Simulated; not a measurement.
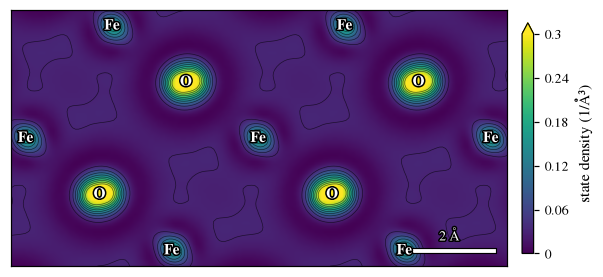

FeO. Density of the Kohn–Sham states from +2.2 to +2.8 eV about the valence-band maximum (the bottom of the conduction band), scaled to one electron a cell: a map on the (11̄0) plane of the calculation cell.

Space group I4/mmm; the calculation finds a residual pressure of about 3 GPa at this fixed cell; spin-polarised. Net moment 0.0 μB in the 4-atom cell of the calculation; other magnetic orders weren't tried. Effective Hubbard U: 5.3 eV on Fe d. The cell comes from a database of computed structures, not from a measurement.

Theory: DFT PBE+U, scalar-relativistic, plane waves, PAW.

Core electrons are frozen (PAW), so the fields are smoothed inside the atomic spheres.

```
Fe O
1.0
     2.62817   -1.60210    0.00000
     2.62817    1.60210    0.00000
    -1.34983    0.00000    5.08006
Fe O
2 2
Direct
  0.50000 0.50000 0.50000
  0.00000 0.00000 0.00000
  0.75000 0.75000 0.25000
  0.25000 0.25000 0.75000
```

Which atoms and orbitals make up these states?

Answer. Projected on a minimal set of atomic orbitals (Löwdin), they are Fe 4s (55 %), O 2s (30 %) and O 2p (10 %).
- In space (atomic cells sized by Bader volumes) the density divides as O about 60 % and Fe about 40 %.
- Up and down spins contribute about equally.

Timing: two timed runs behind this (inputs of 4 atoms) took 2.2 min of wall time each, on 2 threads of Arm Neoverse V1. Launch command: `dft run input.yaml --threads 2 --pin off --max-ram 4096MiB --backend cpu --events-out ev --progress --plain --runs-dir out`. The hosts were shared, so the times are rough. The program was a development build.
